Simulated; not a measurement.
System: Cu₃Pd, space group Pm-3m, 4 atoms in the cell.

```cif
data_structure
_symmetry_space_group_name_H-M 'Pm-3m'
_symmetry_Int_Tables_number 221
_cell_length_a 3.7220
_cell_length_b 3.7220
_cell_length_c 3.7220
_cell_angle_alpha 90.000
_cell_angle_beta 90.000
_cell_angle_gamma 90.000
_cell_volume 51.56
loop_
_atom_site_label
_atom_site_type_symbol
_atom_site_symmetry_multiplicity
_atom_site_Wyckoff_symbol
_atom_site_fract_x
_atom_site_fract_y
_atom_site_fract_z
_atom_site_occupancy
Cu1 Cu 3 c 0.00000 0.50000 0.50000 1
Pd1 Pd 1 a 0.00000 0.00000 0.00000 1
```

Computed with an electronic-structure code: DFT, PBE, all-electron LAPW, scalar-relativistic, no spin polarisation, 9×9×9 k mesh.

What does the calculation give for the electronic structure? The path is Γ–X–M–Γ–R–X–R–M.

A metal: bands cross the Fermi level along this path. At Γ the nearest levels lie 0.43 eV below and 2.07 eV above the Fermi level. The density of states at the Fermi level is about 1.6 per eV and cell (mean within 0.25 eV), or 0.39 per atom. By projected weight, the states within 0.3 eV of the Fermi level are Cu (85 %) and Pd (15 %).

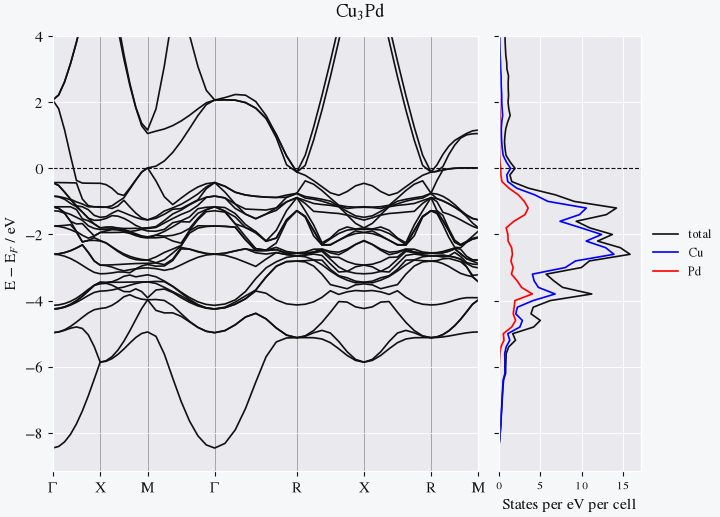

Band structure and density of states. Energies are counted from the Fermi level. The path runs straight from each named point to the next. The partial curves are projected on atomic shells; they sum to less than the total at higher energies, where shells without a projector contribute.

Cost: the run behind this (4 atoms in its input) took 45 s of wall time on one thread (processor not recorded). The program was a development build.
